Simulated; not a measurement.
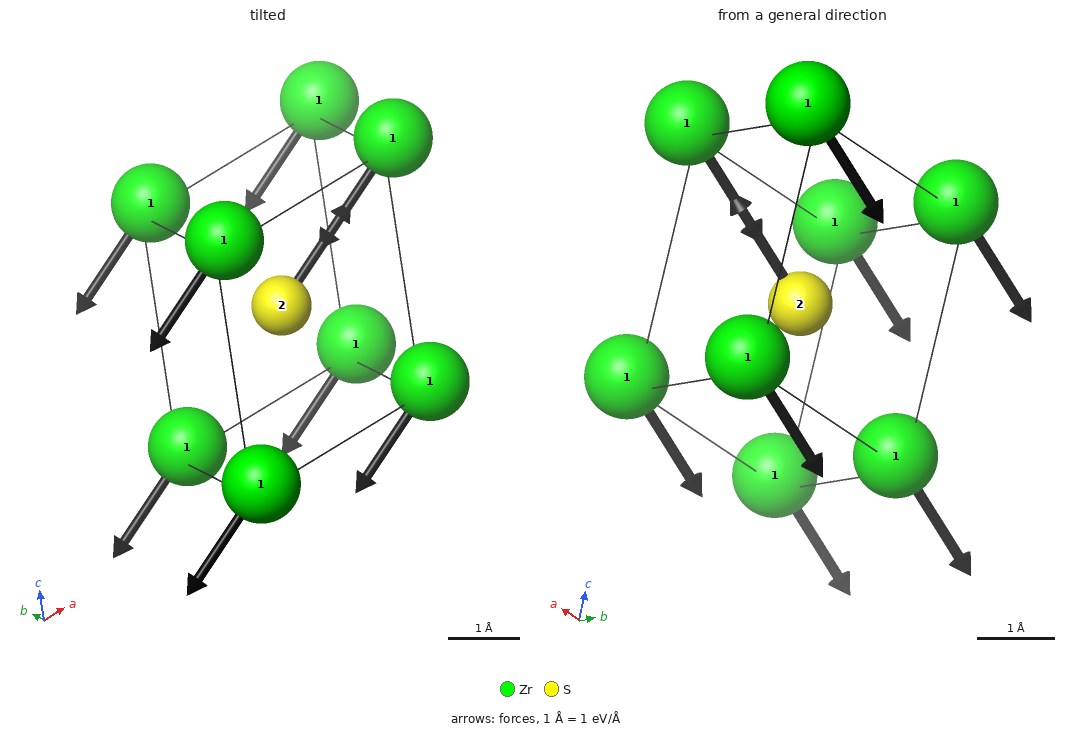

An orthographic spheres-only view of the structure, slightly off an axis and from a general direction. The parallelepiped is the simulation cell. The arrows are the computed forces on the atoms.

System: ZrS. Electronic-structure method: DFT PBE, scalar-relativistic, plane waves, PAW. Parameters: a basis cut at 420 eV, Brillouin-zone sampling on a 12×12×12 mesh, Gaussian smearing of 0.1 eV, no spin polarisation.

> Is this an equilibrium geometry?

No. The atoms still feel forces of up to about 1.4 eV/Å, far above a usual threshold of 0.01 to 0.03 eV/Å.

> Which atom feels the largest force?

Zr1 and S2, about 1.4 eV/Å.

The model was built from a structure as deposited in the Crystallography Open Database. The cell was then strained or its atoms displaced on purpose. An electronic-structure calculation with the program was run on it.

The PBE single point behind this (2 atoms in its input) needed 9.2 s of wall time on one thread (processor not recorded). The program was a development build.
